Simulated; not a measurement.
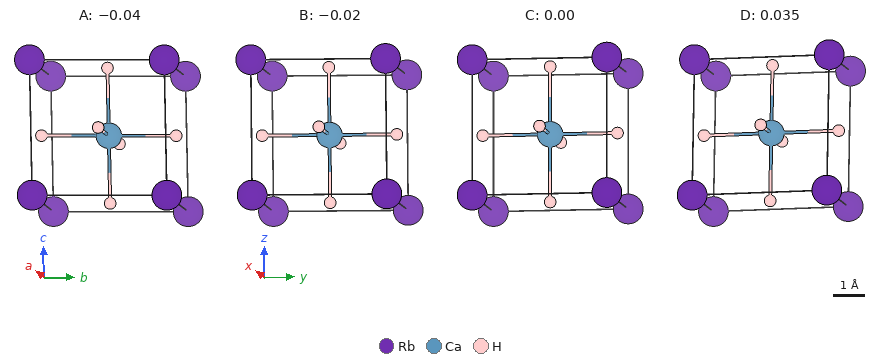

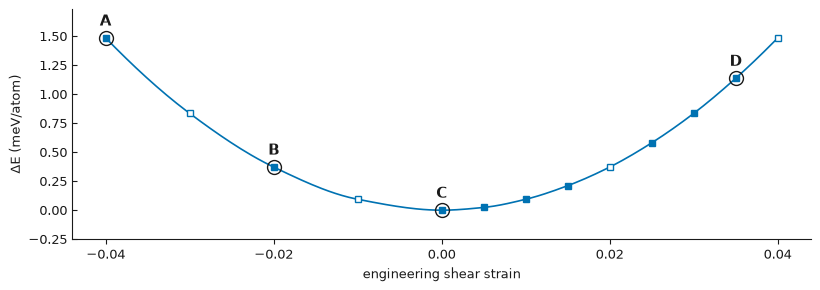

A crystal of RbCaH₃ (Pm-3m): the cell is strained in shear in the yz plane, with the atoms kept at their fractional coordinates. x, y and z are the Cartesian axes of the input. The lettered frames are marked on the plot. Hollow markers are points alike by symmetry, not computed again. Style: ball-and-stick. Shown: the cell of the calculation, along the a axis, with a slight tilt.

Computed with DFT LDA, scalar-relativistic, plane waves, PAW. Settings: plane-wave cutoff 420 eV; k-point mesh 6 × 6 × 6; occupations gaussian; smearing width 0.05 eV; no spin polarisation. Energies (free energies at the smearing named) are counted from the cell as listed in its source, which wasn't relaxed.

> Read off the main features of the energy profile.

Of the computed points the lowest is at the strain 0.00, 0.00 meV/atom. The unrelaxed reference is under a pressure of −2.4 GPa. The distortion takes the space group from Pm-3m to Cmmm. At the strain −0.04 the cell of the drawing goes b 4.547 → 4.548 Å, c 4.547 → 4.548 Å, α 90.0° → 92.3°.

The computed points:

| engineering shear strain | ΔE (meV/atom) |
| --- | --- |
| −0.040 | 1.48 |
| −0.030 | 0.83 |
| −0.020 | 0.37 |
| −0.010 | 0.09 |
| 0.000 | 0.00 |
| 0.005 | 0.02 |
| 0.010 | 0.09 |
| 0.015 | 0.21 |
| 0.020 | 0.37 |
| 0.025 | 0.58 |
| 0.030 | 0.83 |
| 0.035 | 1.14 |
| 0.040 | 1.48 |

Points that are alike by symmetry were computed once.

Time and hardware: 9 of the runs behind this (LDA single point; inputs of 5 atoms) took 2.8 to 9 s of wall time each (median 6.4 s), on one thread of Arm Neoverse N1. Launch command: `dft run input.yaml --threads 1 --pin off --max-ram 2560MiB --backend cpu --events-out ev --progress --plain --runs-dir out`. The hosts were shared, so the times are rough. The program was a development build.
